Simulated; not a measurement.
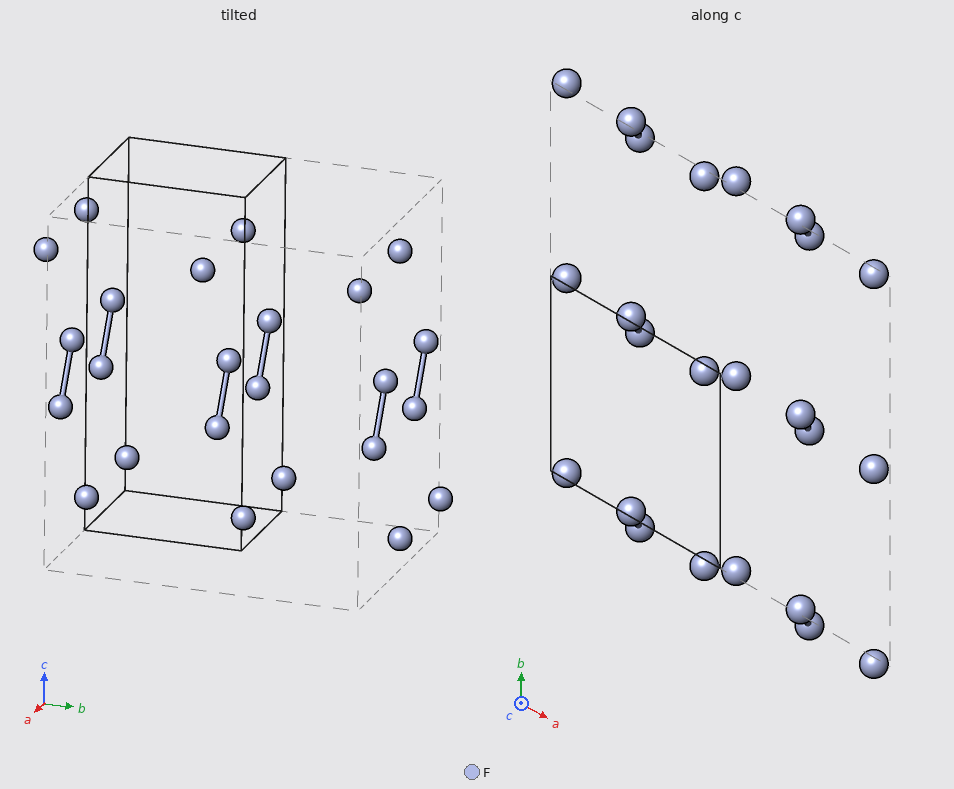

Drawn in the ball-and-stick manner and seen slightly off an axis and along the c axis. A block of 2×2×1 cells is shown, with one conventional unit cell in solid outline.

What structure is drawn here?

The element is fluorine. Space group P-1 (No. 2), lattice primitive triclinic. The cell holds four atoms. F is linked to one F. The bonds build separate F2 groups.

Origin of the cell: a measured structure from the Crystallography Open Database. The cell was then strained or its atoms displaced on purpose. It was run through an electronic-structure code as a DFT input.

At this level of theory the cell isn't at rest (force components up to 2.7 eV/Å), so its distances can differ from those at equilibrium, the more so the softer the solid.

Run time: the PBE single point behind this (4 atoms in its input) took 11 s of wall time on one thread (processor not recorded). The program was a development build.
